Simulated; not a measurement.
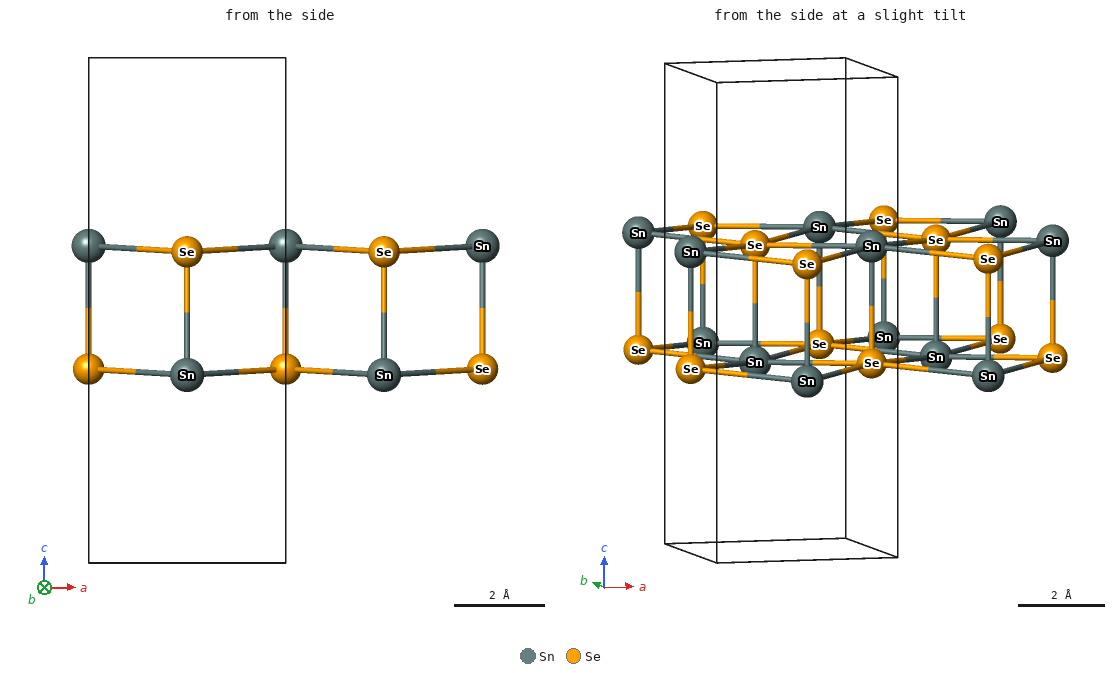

A ball-and-stick picture of a periodic sheet, seen from the side and from the side at a slight tilt. The surface normal points up in side views; the box is the simulation cell. 2×2 cells are drawn in the plane, with atoms at the edges repeated.

The cell holds 2 Sn, 2 Se.

Question: What is exposed at the top and at the bottom?

Answer: The top face ends in Se and Sn, the bottom face in Se and Sn. The two faces are alike.

Question: How far apart are the outermost atoms along the normal?

Answer: About 2.9 Å from the lowest to the highest atom, with about 8 Å of vacuum to the next image.

Question: What layers make up the slab, from top to bottom?

Answer: Two planes: SnSe / SnSe.

Question: How are the atoms coordinated and connected?

Answer: Sn is linked to five Se in a distorted square pyramidal arrangement at about 2.8 to 3.1 Å. Se is linked to five Sn in a distorted square pyramidal arrangement at about 2.8 to 3.1 Å. The contacts within bonding distance build SnSe layers parallel to the surface.

Provenance: a structure listed in the Materials Project. The cell was then strained or its atoms displaced on purpose. A calculation with the program used it as input.

At this level of theory the run's own cell isn't at rest (forces up to 0.8 eV/Å), so its distances can differ from those at equilibrium, the more so the softer the solid.

Run time: the LDA single point behind this (4 atoms in its input) needed 21 s on one thread of AMD EPYC (Zen 3), with a peak memory of 0.51 GiB. Launch command: `dft run input.yaml --threads 1 --pin off --max-ram 2560MiB --backend cpu --events-out ev --progress --plain --runs-dir out`. The host was shared, and the program was a development build.
